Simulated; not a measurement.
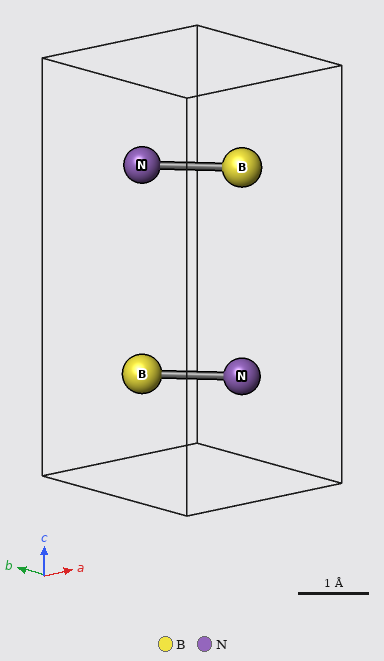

Normal modes of crystalline BN, space group P6₃/mmc (No. 194), at the zone centre. Style: ball-and-stick. Shown: the cell of the calculation, from a free direction.

Level of theory: DFT PBE, scalar-relativistic, plane waves, PAW.

Input file:
```yaml
crystal:
  lattice:
    - [2.5039917043, 0.0, 0.0]
    - [-1.2519958522, 2.1685204268, 0.0]
    - [0.0, 0.0, 6.6612]
  atoms:
    - { symbol: B, position: [0.3333333333, 0.6666666667, 0.25] }
    - { symbol: B, position: [0.6666666667, 0.3333333333, 0.75] }
    - { symbol: "N", position: [0.3333333333, 0.6666666667, 0.75] }
    - { symbol: "N", position: [0.6666666667, 0.3333333333, 0.25] }
basis:
  ecutwfc: 420
kpoints:
  mp_grid: { grid: [12, 12, 4] }
hamiltonian:
  xc: pbe
scf:
  occupations: { method: gaussian, width: 0.05 }
output:
  eigenvalues: true
phonons:
  method: fd
  supercell: [1, 1, 1]
  amplitude: 0.02
  eigenvectors: true
  dielectric: false
```

Run as
```bash
dft run input.yaml --threads 2 --pin off --max-ram 5120MiB --backend cpu --events-out ev --progress --plain --runs-dir out
```

Frequencies are those without the non-analytic (LO–TO) term.

Question: List the optical modes.

Answer: The calculation's cell holds 4 atoms, so there are 9 optical modes, in 5 levels. No level is unstable.

```csv
level,symmetry,frequency (cm⁻¹),activity
1,E₂g,45,Raman-active
2,B₁g,120,silent
3,A₂u,743,infrared-active
4,B₁g,794,silent
5,4-fold,1360,not assigned
```

The displacement patterns (one member of each degenerate set):

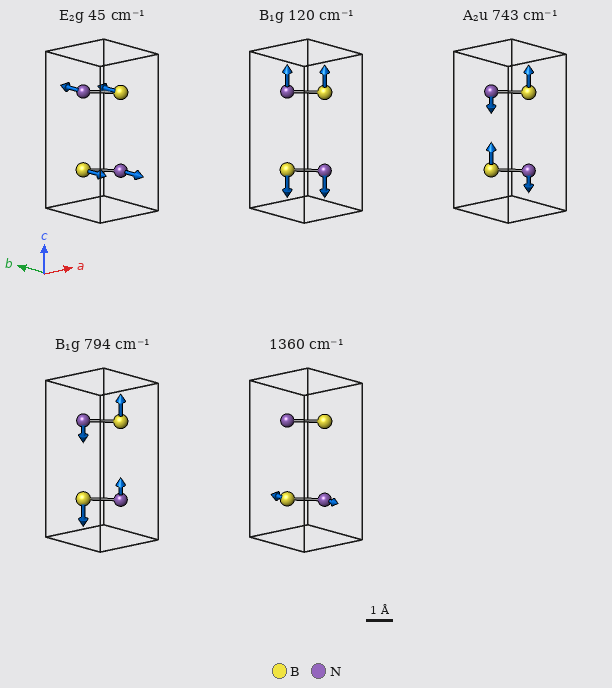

Limits of the set-up: without a dispersion correction the spacing of layers or molecules that only dispersion holds together is unreliable.

Run time: the PBE phonon run behind this took 14 s of wall time on 2 threads of Intel Xeon Platinum 8488C (Sapphire Rapids), with a peak memory of 0.46 GiB. The host was shared with other jobs. The program was a development build.
